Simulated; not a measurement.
**ZrO₂: 8 runs along one coordinate**

System: ZrO₂ (Immm, 3 atoms in the cell).
Method: DFT PBE, scalar-relativistic, plane waves, PAW, no spin polarisation.

The 8 runs differ only in the geometry, by a strain of the cell at fixed fractional positions. Against run 5, the strain is εyz = η. The structure derives from an entry of the Crystallography Open Database.

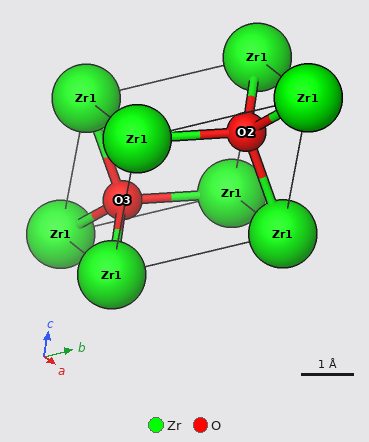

Figure 1. The structure of run 5 (ball-and-stick view of the reduced cell, seen slightly off an axis; atoms are numbered from 1 in the order of the input). An atom can appear more than once, as a periodic image.

**Input of run 5**
```yaml
crystal:
  lattice:
    - [0.0, 2.54450625, 2.54450625]
    - [2.535, 0.00950625, 2.535]
    - [2.535, 2.535, 0.00950625]
  atoms:
    - { symbol: Zr, position: [0.0, 0.0, 0.0] }
    - { symbol: O, position: [0.25, 0.25, 0.25] }
    - { symbol: O, position: [0.75, 0.75, 0.75] }
basis:
  ecutwfc: 420
kpoints:
  mp_grid: { grid: [8, 8, 8] }
hamiltonian:
  xc: pbe
scf:
  occupations: { method: gaussian, width: 0.05 }
output:
  forces: true
  stress: true
  eigenvalues: true
```

Command:
```bash
dft run input.yaml --threads 1 --pin off --max-ram 2560MiB --backend cpu --events-out ev --progress --plain --runs-dir out
```

Lattice vectors (Å) and fractional positions of run 5:
```
   0.000000    2.544506    2.544506
   2.535000    0.009506    2.535000
   2.535000    2.535000    0.009506
Zr  0.000000  0.000000  0.000000
O   0.250000  0.250000  0.250000
O   0.750000  0.750000  0.750000
```

Run 7 differs from it as follows:
```diff
-    - [0.0, 2.54450625, 2.54450625]
-    - [2.535, 0.00950625, 2.535]
-    - [2.535, 2.535, 0.00950625]
+    - [0.0, 2.5540125, 2.5540125]
+    - [2.535, 0.0190125, 2.535]
+    - [2.535, 2.535, 0.0190125]
```

**Results, with one run withheld**

| run | strain parameter η (%) | free energy per atom, from the lowest run given (meV) | pressure (GPa) | gap on the mesh (eV) |
| --- | --- | --- | --- | --- |
| 1 | −1.3750 | 1.28 | 6.88 | 3.39 |
| 2 | −0.8750 | 0.29 | 6.79 | 3.39 |
| 3 | −0.2500 | 0.00 | 6.76 | 3.39 |
| 4 | −0.1250 | 0.06 | 6.77 | 3.39 |
| 5 | 0.0000 | 0.16 | 6.78 | 3.39 |
| 6 | 0.2500 | 0.47 | 6.81 | 3.39 |
| 7 | 0.3750 | ? | ? | ? |
| 8 | 0.5000 | 0.96 | 6.85 | 3.39 |

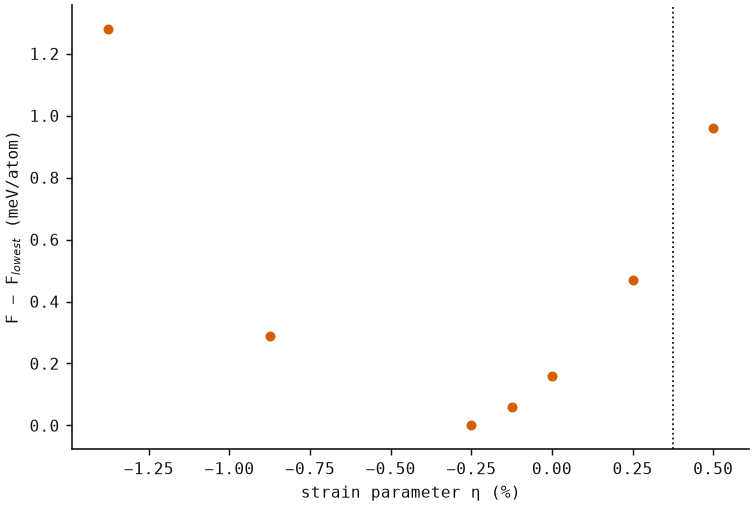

Figure 2. Free energy per atom of the runs given; the dotted line marks run 7.

Fit the runs given and predict run 7.

A cubic polynomial in the coordinate, fitted to the 7 runs given, misses them by at most 0.01 meV per atom. With x = η + 0.2679, it reads F = −0.0099217 + 0.28854 x + 1.2825 x² − 0.026864 x³ (meV per atom). At run 7 it gives 0.70 meV per atom, and the run itself gives 0.69. The fit has its minimum at η = −0.3800 %.

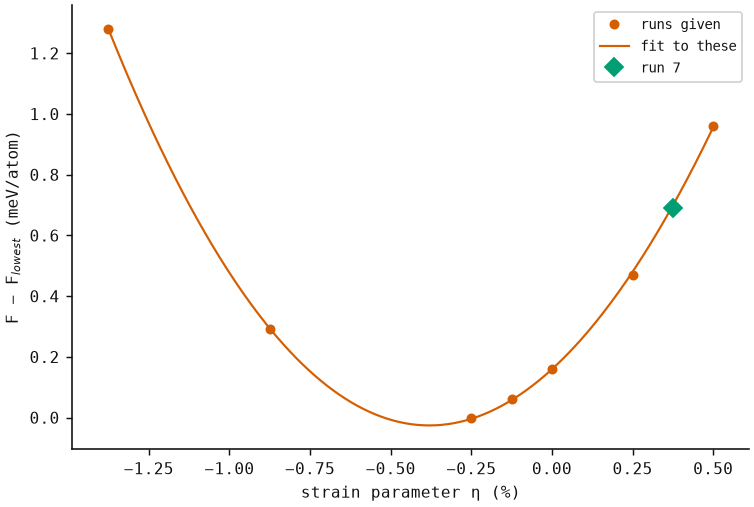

Figure 3. The fit and the withheld run.

**Output, shortened to warnings, some set-up lines, iterations and results (run 7)**
```
Basis set: ecut = 420 eV, 619 PW (Γ), exchange–correlation on 50×48×48 points (8 copies of the dense FFT grid, shifted against one another)
Symmetry: 8 space group operations
k-points: 95 of 512
Initial density: superposition of atomic densities (neutral atoms: chi_scale 0, normalization atom), corrected by the library's trained network
[...]
SCF iter   1: F=—  HF=-5323.799669 eV  |F-HF|=—  |Δ(HF+E_count)|=         —  Δρ=2.21e-3  dr2=1.04e-3  ethr=1.77e-3  ⟨swp⟩=5.7  Hψ=7016  notcnv=0
SCF iter   2: F=—  HF=-5323.799662 eV  |F-HF|=—  |Δ(HF+E_count)|=   7.17e-6  Δρ=1.50e-3  dr2=5.52e-4  ethr=4.34e-6  ⟨swp⟩=2.0  Hψ=3486  notcnv=0
SCF iter   3: F=—  HF=-5323.799563 eV  |F-HF|=—  |Δ(HF+E_count)|=   9.90e-5  Δρ=5.99e-4  dr2=1.81e-5  ethr=2.30e-6  ⟨swp⟩=2.0  Hψ=2101  notcnv=0
SCF iter   4: F=—  HF=-5323.799609 eV  |F-HF|=—  |Δ(HF+E_count)|=   4.57e-5  Δρ=1.65e-4  dr2=1.56e-6  ethr=7.55e-8  ⟨swp⟩=2.0  Hψ=2568  notcnv=0
SCF iter   5: F=-5323.799616 eV  HF=-5323.799616 eV  |F-HF|=3.71e-8  |Δ(HF+E_count)|=   7.12e-6  Δρ=1.48e-5  dr2=2.38e-8  ethr=6.51e-9  ⟨swp⟩=2.0  Hψ=2656  notcnv=0
SCF iter   6: F=-5323.799616 eV  HF=-5323.799616 eV  |F-HF|=9.55e-11  |Δ(HF+E_count)|=   4.47e-8  Δρ=2.06e-6  dr2=6.78e-10  ethr=9.92e-11  ⟨swp⟩=2.0  Hψ=5468  notcnv=0
SCF 1 converged in 6 iterations: F = -5323.799616 eV  dr2 = 6.78e-10
SCF converged after 6 iterations
Free energy (F): -5323.799616 eV
Harris-Foulkes:  -5323.799616 eV  (|F-HF|=9.55e-11)
Internal energy: -5323.799616 eV  (E = F + TS)
E sigma→0 (E₀):  -5323.799616 eV
Fermi energy:    14.042667 eV
--- Per-component energies (eV) ---
  E_band       = -56.239248
  E_kinetic    = 689.126948
  E_local      = -1131.025502  (includes V_loc(G=0)·N_el)
  E_nonlocal   = 171.192479
  E_hartree    = 374.005072
  E_xc         = -312.421065
  E_vxc        = -383.468034  (∫ρ·V_xc dr)
  E_paw        = -3268.960252  (= ΣΔE_a)
  E_vpaw       = -150.079486  (= ΣTr[D̂ρ^β])
  E_aug_tail   = 0.005042  (compensation charges beyond the density's cutoff)
  E_ewald      = -1845.722338
  E_smearing   = -0.000000  (= −TS)
  E_closure    = 0.000000  (closes the sum)
  Σ components = -5323.799616   (vs F -5323.799616, Δ=0.00e0)
--- Forces (eV/Å), atoms counted from 1 ---
  atom   1  Zr    -0.00000000    -0.00000000     0.00000000
  atom   2  O     -0.11167782    -0.00000000    -0.00000000
  atom   3  O      0.11167782     0.00000000     0.00000000
  max |Σ_I F_I| component: 1.26e-29 eV/Å
--- Stress (GPa, compression-positive) ---
        6.819326       0.000000      -0.000000
        0.000000       6.829231      -1.433247
       -0.000000      -1.433247       6.829231
  P = ⅓ Tr σ = 6.8259 GPa (68.259 kbar)
```

Time and hardware: 8 timed runs behind this (PBE single point; inputs of 3 atoms) took 2.4 to 3.2 s of wall time each (median 2.5 s), on one thread of Arm Neoverse V1. The hosts were shared with other jobs. The program was a development build.
